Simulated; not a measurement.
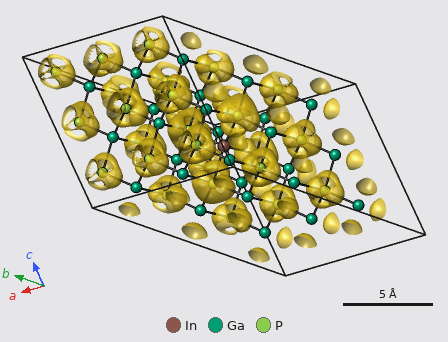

*In on a gallium site in GaP (54-site supercell, charge +1 at the neutral defect's positions). Change of density from the neutral defect, for each electron removed, positive where density is lost: yellow surfaces at +0.002, none at −0.002 1/Å³, in the supercell (defect at the centre) seen at an oblique angle (the regions close to the nuclei are left out). Cores are masked to 0.9 Å (In), 0.8 Å (Ga) and 0.8 Å (P).*

Host space group F-43m; k mesh 1×1×1 (Γ alone, too coarse to place levels well against the band edges), Gaussian smearing of 0.05 eV; spin-polarised; the charge is compensated by a uniform background, with no correction for the cell's size. The defect started at one place with small seeded moments; other sites and spin states weren't tried.

Computed with an electronic-structure code, DFT PBE, scalar-relativistic, plane waves, PAW.

In a PAW calculation such maps are meaningful between the atoms, not at the nuclei.

Q: Where does the charge come from or go?

A: The map is the change of the whole density, so it holds the host's screening as well as the carrier: under 10 % of it stands above the even share that like atoms far from the site hold, and about 15 % lies on the five atoms within 2.5 Å of the site, out of 54.
Shares are sums over atomic cells sized by the Bader volumes.
Neither charge state keeps a moment in this calculation; in the one with an odd electron count both spins share partly filled bands, which isn't shown to be the ground state.
The charged cell has no gap at its Fermi level and the moment changes by less than the charge: the charge is exchanged largely with partly filled bands or levels, so in this small cell it isn't a clean charge state of the defect, whatever the isolated defect does.

Timing: 4 timed runs behind this (inputs of 54 atoms) needed 8.2 s to 2.9 min of wall time each, on 8 threads of Intel Xeon Platinum 8259CL (Skylake/Cascade Lake). Launch command: `dft run input.yaml --threads 8 --pin off --max-ram 16384MiB --backend cpu --events-out ev --progress --plain --runs-dir out`. The machines were shared with other jobs. The program was a development build.
